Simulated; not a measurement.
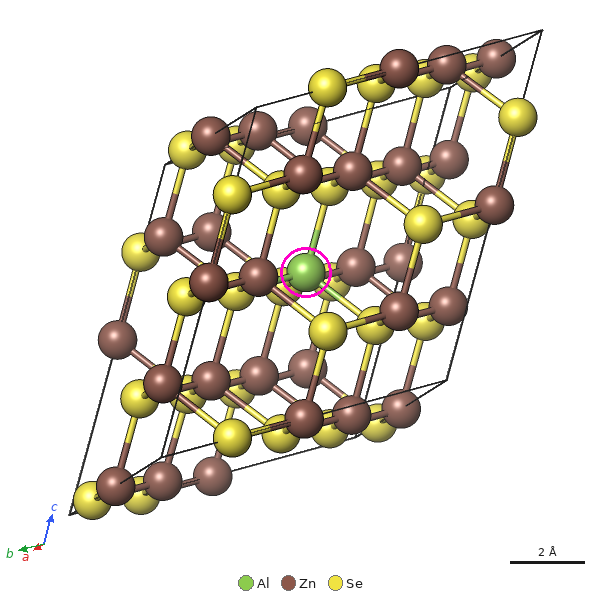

View from a general direction, drawn as a ball-and-stick model. Thin lines show the supercell, with boundary atoms drawn in all their periodic places. The host is ZnSe, in a cell of 32 sites, and the cell carries a charge of +1. A ring marks the defect's site.

### Identify the point defect.

Aluminium on a zinc site (a substitutional impurity). It is bonded to four Se in a tetrahedral arrangement at about 2.4 Å.

The atoms were relaxed in the host's cell with DFT PBE, scalar-relativistic, plane waves, PAW.

Cost: the PBE relaxation behind this (32 atoms in its input) needed 43 s of wall time on 8 threads of Arm Neoverse V1, with a peak memory of 2.3 GiB. The machine was shared, and the program was a development build.
